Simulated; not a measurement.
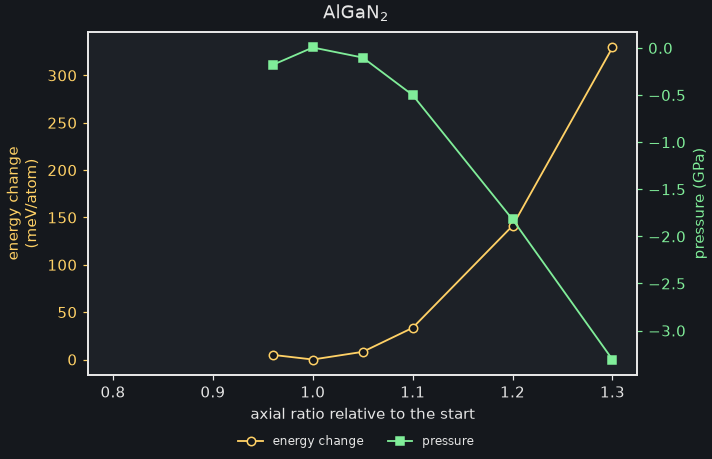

The plot gives the computed energy change and pressure against relative axial ratio for AlGaN₂, space group P-4m2 (No. 115).

The given structure:
```
CELL_PARAMETERS angstrom
3.13853 0.00000 0.00000
0.00000 3.13853 0.00000
0.00000 0.00000 4.42236
ATOMIC_POSITIONS crystal
Al 0.50000 0.50000 0.50000
Ga 0.00000 0.00000 0.00000
N 0.50000 0.00000 0.73908
N 0.00000 0.50000 0.26092
```

Calculation: deformation of a crystal at fixed volume, lengths along the axis scaled against those across it, fractional coordinates fixed, by plane-wave density functional theory with PAW datasets, free energies less that of the undisturbed cell, pressure positive in compression; scalar-relativistic. Level: r2SCAN, no spin polarisation.

| setting | value |
| --- | --- |
| wave cutoff | 500 eV |
| k mesh | 8×8×6 |
| occupations | Gaussian |
| smearing width | 0.05 eV |
| k shift | (0, 0, 0) (mesh steps) |
| start | relaxed |
| path | tetragonal |
| axis direction | (0, 0, 1) (Cartesian unit vector) |

The points at relative axial ratio 0.80, 0.85 and 0.92 are left out of the plot. What values does the calculation give there?

| axial ratio relative to the start | energy change (meV/atom) | pressure (GPa) |
| --- | --- | --- |
| 0.80 | 111 | −4.243 |
| 0.85 | 64 | −2.321 |
| 0.92 | 19 | −0.655 |

Note: the atomic fractions, and in a volume scan the shape, are frozen while scaling, which makes layered, chain and framework solids too stiff.

Timing: 9 of the runs behind this (r2SCAN single point; inputs of 4 atoms) needed 23 to 35 s of wall time each (median 25 s), on one thread of Intel Xeon at 2.5 GHz (Skylake/Cascade Lake). Launch command: `dft run input.yaml --threads 1 --pin off --max-ram 2560MiB --backend cpu --events-out ev --progress --plain --runs-dir out`. The hosts were shared, and the program was a development build.
